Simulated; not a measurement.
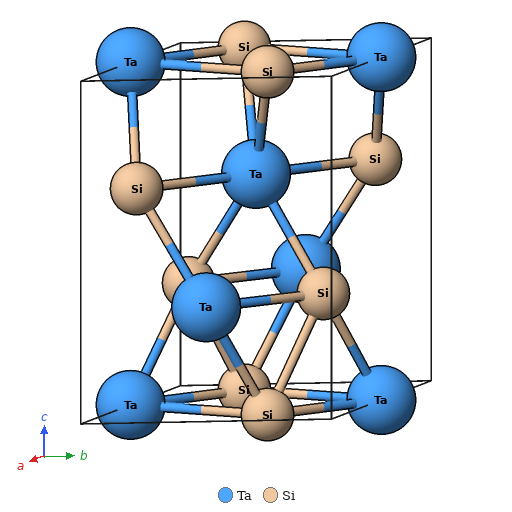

System: TaSi₂, space group P6_422 (No. 181). The picture shows the cell.

Starting cell:
```
CELL_PARAMETERS angstrom
4.76099 0.00000 0.00000
-2.38050 4.12314 0.00000
0.00000 0.00000 6.55614
ATOMIC_POSITIONS crystal
Ta 0.50000 0.00000 0.00000
Ta 0.50000 0.50000 0.66667
Ta 0.00000 0.50000 0.33333
Si 0.15928 0.31857 0.00000
Si 0.84072 0.15928 0.66667
Si 0.68143 0.84072 0.33333
Si 0.84072 0.68143 0.00000
Si 0.15928 0.84072 0.66667
Si 0.31857 0.15928 0.33333
```

How it was computed, with an electronic-structure code: energy, stress and cell of a relaxed crystal along a series of strains, atoms and what the cell freedom names relaxed within the symmetry; plane waves with PAW datasets, Γ-centred k mesh; energies extrapolated to zero smearing. Level: PBEsol, no spin polarisation.

| setting | value |
| --- | --- |
| wave cutoff | 420 eV |
| k mesh | 12×12×6 |
| occupations | Gaussian |
| smearing width | 0.1 eV |
| strain kind | biaxial in the ab plane |
| cell freedom | length and tilt of c free |

Predict the energy change and volume change against strain. The strain takes the values −4, −2, 0, 2, 4 %.

The energy rises on both sides of the starting structure, which is therefore the lowest of these points. The energy change is 66.46 meV/atom at strain −4 % and 53.32 meV/atom at 4 %; the lowest computed point is at strain 0 % (0.00 meV/atom). The volume change rises from −6.03 % at strain −4 % to 6.59 % at 4 %. The solid is metallic at every point.

```json
{"strain (%)": "-4", "energy change (meV/atom)": "66.46", "volume change (%)": "-6.03"}
{"strain (%)": "-2", "energy change (meV/atom)": "15.99", "volume change (%)": "-3.09"}
{"strain (%)": "0", "energy change (meV/atom)": "0.00", "volume change (%)": "0.00"}
{"strain (%)": "2", "energy change (meV/atom)": "13.88", "volume change (%)": "3.19"}
{"strain (%)": "4", "energy change (meV/atom)": "53.32", "volume change (%)": "6.59"}
```

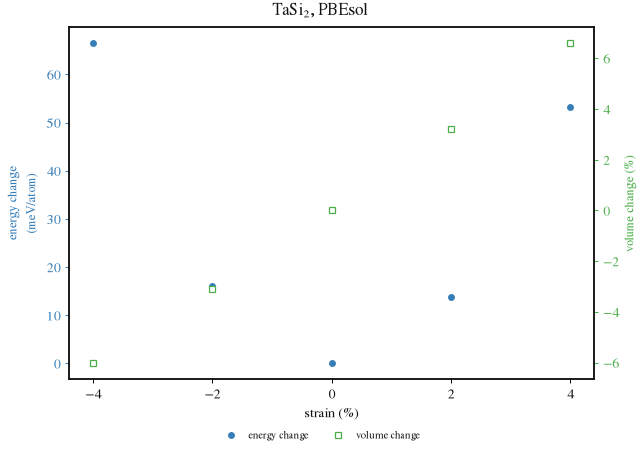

Wall times with 9 atoms in the input: PBEsol single point, 22 s on 2 threads of AMD EPYC 7R43 (Zen 3); PBEsol cell relaxation (4 runs), 31 to 35 s each on 2 threads of AMD EPYC 9R45 (Zen 5). Launch command: `dft run input.yaml --threads 2 --pin off --max-ram 5120MiB --backend cpu --events-out ev --progress --plain --runs-dir out`. Each time covers all that its run computed. The hosts were shared with other jobs. The program was a development build.
